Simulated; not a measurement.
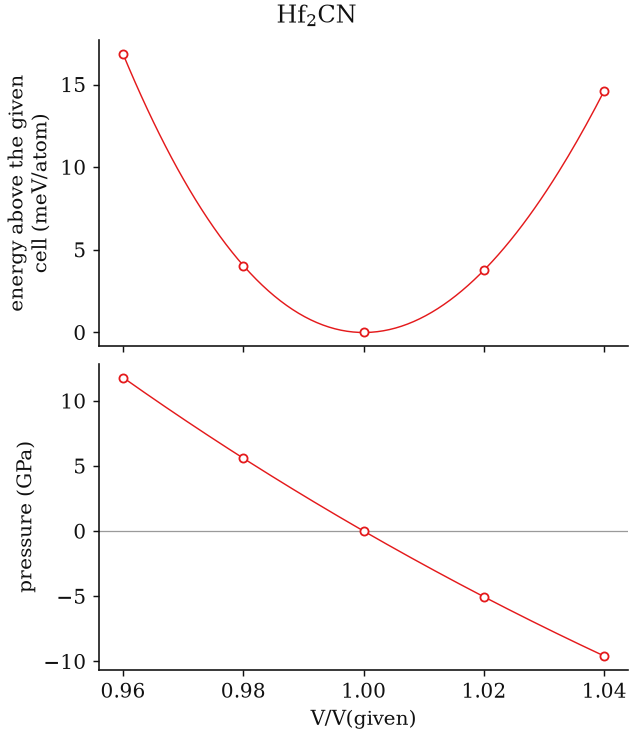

Computed with an electronic-structure code: plane-wave density functional theory, PAW datasets, Gaussian smearing 0.05 eV: equation of state, the given zero-pressure cell scaled in volume with shape and atoms relaxed (as far as symmetry leaves them free). Level: PBEsol, no spin polarisation. The state reached is without moments.

exact exchange fraction 0; fraction rule fixed; exchange screening 0 1/Å; wave cutoff 420 eV; k mesh 8×8×8.

Cell as given: a = 5.586 Å, b = 5.586 Å, c = 5.586 Å, α = 33.53°, β = 33.53°, γ = 33.53°; 4 atoms.

Energy above the given cell and pressure against V/V(given) for Hf₂CN, space group R-3m (No. 166).

V(given) is 11.84 Å³/atom.

The energy above the given cell is 16.85 meV/atom at V/V(given) 0.96 and 14.63 meV/atom at 1.04; the lowest computed point is at V/V(given) 1.00 (0.00 meV/atom), and no other minimum shows. The pressure falls from 11.80 GPa at V/V(given) 0.96 to −9.59 GPa at 1.04, and changes sign near 1.00. The bulk modulus is 265 GPa. The bulk modulus pressure slope is 4.32. The gap on the k mesh is 0 eV.

Limits of the calculation: no spin-orbit coupling, which matters for these elements.

Input of one of the runs behind the figure:
```
crystal:
  lattice:
    - [1.6112356805, 0.9302473538, 5.2664796143]
    - [-1.6112356805, 0.9302473538, 5.2664796143]
    - [0.0, -1.8604947077, 5.2664796143]
  atoms:
    - { symbol: C, position: [0.0, 0.0, 0.0] }
    - { symbol: Hf, position: [0.7488501242, 0.7488501242, 0.7488501242] }
    - { symbol: Hf, position: [0.2511498758, 0.2511498758, 0.2511498758] }
    - { symbol: "N", position: [0.5, 0.5, 0.5] }
basis:
  ecutwfc: 420
  ecutrho_ratio: 4
kpoints:
  mp_grid: { grid: [8, 8, 8] }
hamiltonian:
  xc: pbesol
scf:
  occupations: { method: gaussian, width: 0.05 }
output:
  forces: true
  stress: true
  eigenvalues: true
relax:
  f_tol: 0.01
  max_steps: 40
  cell: { stress_tol: 0.1, fix: [volume] }
```

Launched with:
```bash
dft run input.yaml --threads 4 --pin off --max-ram 8192MiB --backend cpu --events-out ev --progress --plain --runs-dir out
```

Timing: 5 of the runs behind this (PBEsol fixed-volume relaxation; inputs of 4 atoms) took 8 to 12 s of wall time each (median 8.1 s), on 4 threads of Arm Neoverse V1. The hosts were shared, and the program was a development build.
